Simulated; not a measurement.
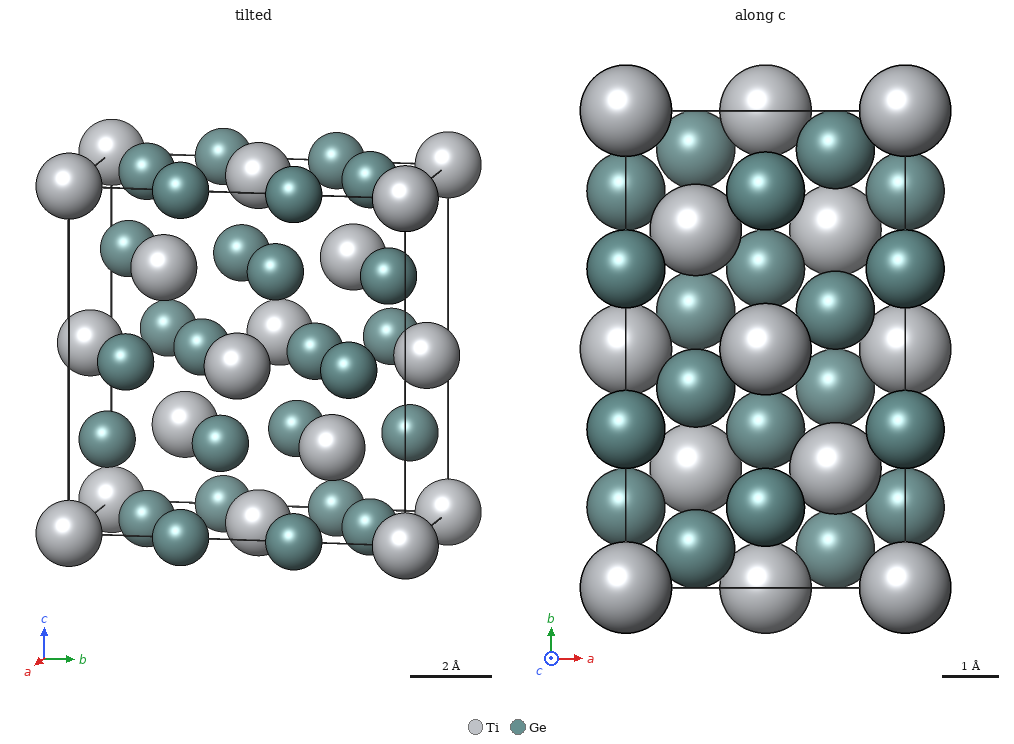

An orthographic spheres-only view of the structure, slightly off an axis and along the c axis. One conventional unit cell is framed, with atoms on its boundary repeated.

Cell dimensions are a = 4.99 Å, b = 8.53 Å, c = 8.73 Å, α = 90.00°, β = 90.00°, γ = 90.00°.

What composition does the cell have?

Answer. TiGe₂. The cell holds 8 Ti, 16 Ge, counting shared atoms by their share.

Which of the Bravais lattices applies?

Answer. Face-centred orthorhombic.

It goes back to a structure as deposited in the Crystallography Open Database. The cell was then strained or its atoms displaced on purpose. The atoms were relaxed in a fixed cell with the program, DFT PBEsol, scalar-relativistic, plane waves, PAW.

Run time: the PBEsol relaxation behind this (6 atoms in its input) took 11 min (wall time) on 2 threads of Arm Neoverse V1, with a peak memory of 1.7 GiB. The host was shared, and the program was a development build.
